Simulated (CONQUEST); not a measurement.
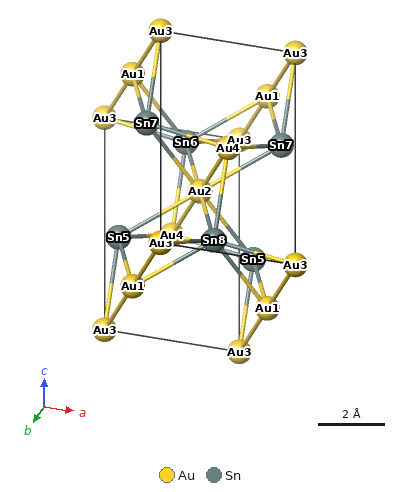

Figure 1. The structure as given in the input (ball-and-stick view of the cell of the calculation, seen at an oblique angle; atoms are numbered from 1 in the order of the input). Near neighbours in the crystal (not all of them lie inside the picture): Au has 2 Au at 2.77 Å and 6 Sn at 2.87 Å; Sn has 6 Au at 2.87 Å.

## Run report: SnAu, single-point calculation at one volume of an equation of state

- system: SnAu (P6₃/mmc, 8 atoms in the cell)
- method: Kohn-Sham DFT of a periodic cell, PBE, PseudoDojo NC PBE, no spin polarisation (CONQUEST 1.3)

The structure derives from an entry of the Crystallography Open Database. It belongs to a series of runs on one base structure; here: volume scaled by 1.02.

The program's output
```
Simulation cell dimensions:     8.2063 a0 x    10.4852 a0 x    14.2137 a0

      Atomic coordinates (a0)
         Atom         X         Y         Z  Species
            1    0.0000    5.2426    0.0000        1
            2    4.1031    5.2426    7.1068        1
            3    0.0000    0.0000    0.0000        1
            4    4.1031    0.0000    7.1068        1
            5    0.0000    7.8639    4.7379        2
            6    4.1031    7.8639   11.8447        2
            7    0.0000    2.6213    9.4758        2
            8    4.1031    2.6213    2.3689        2

         Monkhorst-Pack mesh:   6 x   5 x   4 gamma-centred
        This calculation includes non-local pseudopotentials,
         with a maximum core radius of      7.58370955

    Job title: SnAu
    Job to be run: static calculation

    Ground state search:
      Support functions represented with PAO basis
      1:1 PAO to SF mapping
      Non-spin-polarised electrons
      Solving for the K matrix using diagonalisation
      Using Fermi-Dirac smearing

    Integration grid size:     48 x   60 x   72

    Integration grid spacing:  0.171 a0 x 0.175 a0 x 0.197 a0

    Number of species:  2
    --------------------------------------------------------
    |   #  mass (au)  Charge (e)  SF Rad (a0)  NSF  Label  |
    --------------------------------------------------------
    |   1    196.970      19.000        7.502   19  Au     |
    |   2    118.710      14.000        7.896   18  Sn     |
    --------------------------------------------------------
          SCF tolerance:                 0.00000100
          SCF iterations:               100

    The functional used will be GGA PBE96

           radial cut-off to be used is taken to be max PAO cut-off radius for this species:    7.115108

           greatest ang. mom. for making density from PAOs:  2

           radial cut-off to be used is taken to be max PAO cut-off radius for this species:    7.583710

           greatest ang. mom. for making density from PAOs:  2
    Minimum blocs/proc is     3240. Maximum blocs/proc is     3240
    set_atom_dens: In set_atomic_density, electrons :     132.000000000000
 matrix_size & matrix_size_padH =          148         148

    Screened ion int: energy:    -702.370151279482 Ha

    new_SC_potl: Starting.  Tolerance:  0.10000E-05

    PulayMixSC: Starting Pulay mixing, A_up =  0.500 A_dn =  0.500
    PulayMixSC: Spin non-polarised calculation.
          Harris-Foulkes Energy            :      -908.070325362128870 Ha
          GroundState Energy (E-(1/2)TS)   :      -908.070932093380975 Ha
          Free Energy (E-TS)               :      -908.071538824633194 Ha
          DFT Total Energy                 :      -907.797971539028026 Ha
          Total number of electrons        :       132.000000000006196
    PulayMixSC: Pulay iteration     1 residual:              0.18153E-02
          Harris-Foulkes Energy            :      -908.006162208163232 Ha
          GroundState Energy (E-(1/2)TS)   :      -908.006636497005161 Ha
          Free Energy (E-TS)               :      -908.007110785847203 Ha
          DFT Total Energy                 :      -907.917187466991322 Ha
          Total number of electrons        :       132.000082077152825
    PulayMixSC: Pulay iteration     2 residual:              0.73857E-03
          Harris-Foulkes Energy            :      -907.976281559748713 Ha
          GroundState Energy (E-(1/2)TS)   :      -907.976753264435615 Ha
          Free Energy (E-TS)               :      -907.977224969122517 Ha
          DFT Total Energy                 :      -907.973973483415079 Ha
          Total number of electrons        :       132.000108379015302
    PulayMixSC: Pulay iteration     3 residual:              0.24305E-03
          Harris-Foulkes Energy            :      -907.975345284934292 Ha
          GroundState Energy (E-(1/2)TS)   :      -907.975815459441378 Ha
          Free Energy (E-TS)               :      -907.976285633948351 Ha
          DFT Total Energy                 :      -907.975292951212282 Ha
          Total number of electrons        :       132.000141406448563
    PulayMixSC: Pulay iteration     4 residual:              0.48971E-04
          Harris-Foulkes Energy            :      -907.975328015661034 Ha
          GroundState Energy (E-(1/2)TS)   :      -907.975796863098935 Ha
          Free Energy (E-TS)               :      -907.976265710536723 Ha
          DFT Total Energy                 :      -907.975312614802419 Ha
          Total number of electrons        :       132.000152045071644
    PulayMixSC: Pulay iteration     5 residual:              0.11251E-04
          Harris-Foulkes Energy            :      -907.975322155359208 Ha
          GroundState Energy (E-(1/2)TS)   :      -907.975791333311236 Ha
          Free Energy (E-TS)               :      -907.976260511263376 Ha
          DFT Total Energy                 :      -907.975321857692734 Ha
          Total number of electrons        :       132.000152792675095
    PulayMixSC: Pulay iteration     6 residual:              0.16870E-05
          Harris-Foulkes Energy            :      -907.975322391889335 Ha
          GroundState Energy (E-(1/2)TS)   :      -907.975791529376465 Ha
          Free Energy (E-TS)               :      -907.976260666863709 Ha
          DFT Total Energy                 :      -907.975322383617936 Ha
          Total number of electrons        :       132.000151773136906
    PulayMixSC: Pulay iteration     7 residual:              0.24868E-06
    PulayMixSC: Reached SCF tolerance of  0.24868E-06 after      7 iterations
      | Number of electrons      =       132.000152
      |* band energy as 2Tr[K.H] =      -144.484264628137623 Ha
      |  screened ion-ion energy =      -702.370151279481888 Ha
      |  Ha correction           =         6.155012059852505 Ha
      |  XC correction           =       -67.275886535995113 Ha
      | GS Energy as E-(1/2)TS   =      -907.975791529376465 Ha
      | Free Energy as E-TS      =      -907.976260666863709 Ha
      |* Harris-Foulkes energy   =      -907.975322391889335 Ha
      |* DFT total energy        =      -907.975322383617936 Ha
      |  estimated accuracy      =        -0.000000008271400 Ha

    force: Forces on atoms (Ha/a0)
    force:  Atom   X              Y              Z
    force:     1   0.0000000000   0.0000000000  -0.0000000000
    force:     2  -0.0000000000   0.0000000000  -0.0000000000
    force:     3  -0.0000000000   0.0000000000  -0.0000000000
    force:     4   0.0000000000   0.0000000000   0.0000000000
    force:     5  -0.0000000000   0.0000000000   0.0001932669
    force:     6   0.0000000000   0.0000000000   0.0001932669
    force:     7   0.0000000000  -0.0000000000  -0.0001932669
    force:     8   0.0000000000  -0.0000000000  -0.0001932669

    force: Maximum force :        0.00019327(Ha/a0) on atom         5 in z direction
    force: Force Residual:        0.00013666 Ha/a0
    force: Total stress:         -5.25798640     0.00000000    -0.00000000 GPa
                            -0.00000000    -7.25316655     0.00000000
                             0.00000000    -0.00000000    -5.14016451
    force: Average pressure:      5.88377249 GPa

    force: Finished force
    get_E_and_F: Change in energy during last step of electronic optimisation: -0.23653E-06

    BIBLIOGRAPHY: Please consider citing the following references in the conquest.bib file

    CONQUEST:         Bowler2002pt, Miyazaki2004, Nakata2020
    Basis:            Bowler2019
    DM:               Bowler:2006xr
    Pseudopotentials: Hamann2013, Bowler2019
    XC functional:    Perdew1996
```

File coords.dat
```
    8.2062686743     0.0000000000     0.0000000000
    0.0000000000    10.4851536702     0.0000000000
    0.0000000000     0.0000000000    14.2136742850
8
  0.0000000000   0.5000000000   0.0000000000 1 T T T
  0.5000000000   0.5000000000   0.5000000000 1 T T T
  0.0000000000   0.0000000000   0.0000000000 1 T T T
  0.5000000000   0.0000000000   0.5000000000 1 T T T
  0.0000000000   0.7500000000   0.3333333330 2 T T T
  0.5000000000   0.7500000000   0.8333333330 2 T T T
  0.0000000000   0.2500000000   0.6666666670 2 T T T
  0.5000000000   0.2500000000   0.1666666670 2 T T T
```

This output came from the following input.

Input file
```
IO.Title SnAu
IO.Coordinates coords.dat
IO.FractionalAtomicCoords T
IO.Iprint 2
IO.Iprint_init 1
General.NumberOfSpecies 2
General.PseudopotentialType hamann
AtomMove.TypeOfRun static
AtomMove.FullStress T
Grid.PointsAlongX 48
Grid.PointsAlongY 60
Grid.PointsAlongZ 72
DM.SolutionMethod diagon
Diag.MPMesh T
Diag.GammaCentred T
Diag.MPMeshX 6
Diag.MPMeshY 5
Diag.MPMeshZ 4
Diag.kT 0.00183747
minE.SCTolerance 1e-6
SC.MaxIters 100
IO.AtomChargeOutput T
%block ChemicalSpeciesLabel
1 196.970 Au
2 118.710 Sn
%endblock
```

Launch command:
```bash
OMP_NUM_THREADS=1 Conquest
```

Summary

| quantity | value |
| --- | --- |
| outcome | converged |
| space group (tolerance 0.01 Å) | P6₃/mmc (194) |
| electrons treated | 132 |
| free energy | −24707.2927 eV |
| Fermi energy | −3.937 eV |
| gap on the k-point mesh | none (metallic) |
| pressure | 5.88 GPa |
| largest force (length of the vector) | 0.010 eV/Å |
| hardware | 1 thread of AMD EPYC (Zen 5), 16 GiB of memory available, shared host |
| wall time | 75 s |
| peak memory | 1.8 GiB |

Notes

Spin–orbit coupling is left out, which matters for Au. The cell is under a pressure of 5.9 GPa at this level, so it is not at its volume of zero pressure.
